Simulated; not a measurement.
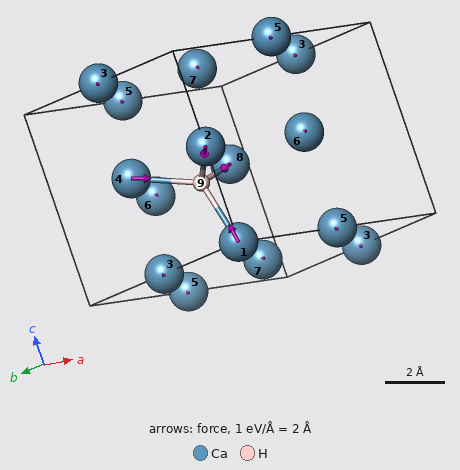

Starting geometry of a crystal of Ca8H (set up in I-4m2) (coarse preliminary run) with the computed forces as purple arrows. The picture is a ball-and-stick view of the cell of the calculation, seen from a free direction.

Case: 1 H put on empty site 1 of 8 host cells, relaxed.

Theory: DFT PBE, scalar-relativistic, plane waves, PAW.

Input
```yaml
crystal:
  lattice:
    - [-4.3808812985, 4.3808812985, 4.3808812985]
    - [4.3808812985, -4.3808812985, 4.3808812985]
    - [4.3808812985, 4.3808812985, -4.3808812985]
  atoms:
    - { symbol: Ca, position: [0.0, 0.0, 0.0] }
    - { symbol: Ca, position: [0.0, 0.0, 0.5] }
    - { symbol: Ca, position: [0.0, 0.5, 0.0] }
    - { symbol: Ca, position: [0.0, 0.5, 0.5] }
    - { symbol: Ca, position: [0.5, 0.0, 0.0] }
    - { symbol: Ca, position: [0.5, 0.0, 0.5] }
    - { symbol: Ca, position: [0.5, 0.5, 0.0] }
    - { symbol: Ca, position: [0.5, 0.5, 0.5] }
    - { symbol: H, position: [0.125, 0.25, 0.375] }
basis:
  ecutwfc: 420
kpoints:
  mp_grid: { grid: [4, 4, 4] }
hamiltonian:
  xc: pbe
scf:
  occupations: { method: gaussian, width: 0.1 }
output:
  forces: true
  stress: true
  eigenvalues: true
relax:
  adjacent_minimum: "off"
  f_tol: 0.0325
  max_steps: 70
  cell: { stress_tol: 0.24 }
```

Command:
```bash
dft run input.yaml --threads 2 --pin off --max-ram 5120MiB --backend cpu --events-out ev --progress --plain --runs-dir out
```

Is this structure relaxed? If not, where do the atoms go?

It isn't relaxed: the largest force vector, on Ca atoms, is 0.36 eV/Å. The final displacements follow the starting forces only in part (cosine between the two patterns 0.82). The largest moves relative to the cell, 0.13 Å, are those of Ca1, Ca2, Ca4 and Ca8. Ca2 goes along [1 1 0]. H stays in place. The drawn cell changes as follows: a = b = c 7.588 → 7.735 Å (+1.9 %), α 109.5° → 117.4°, β 109.5° → 94.5°, γ 109.5° → 117.4°; the volume changes by +0.7 %. Among the contacts that change: Ca1–H9 2.449 → 2.291 Å. Among the angles between lasting bonds that change: Ca1–H9–Ca4 126.9° → 110.5°, Ca1–H9–Ca2 101.5° → 109.0°. The space group stays I-4m2 (No. 119). Over 8 accepted moves (9 points after the start) the energy falls by 26.0 meV per atom. Largest force component: 0.31 eV/Å at the start, 0.026 eV/Å at the end. The pressure goes from −0.25 to −0.05 GPa. At 1 point the geometry stayed and the basis and grid were re-selected for the new cell (energy shift of 1.7 meV per atom at most each time). Cost: 100 s on 2 threads of Arm Neoverse V1, on a shared host, peak memory 0.62 GiB.
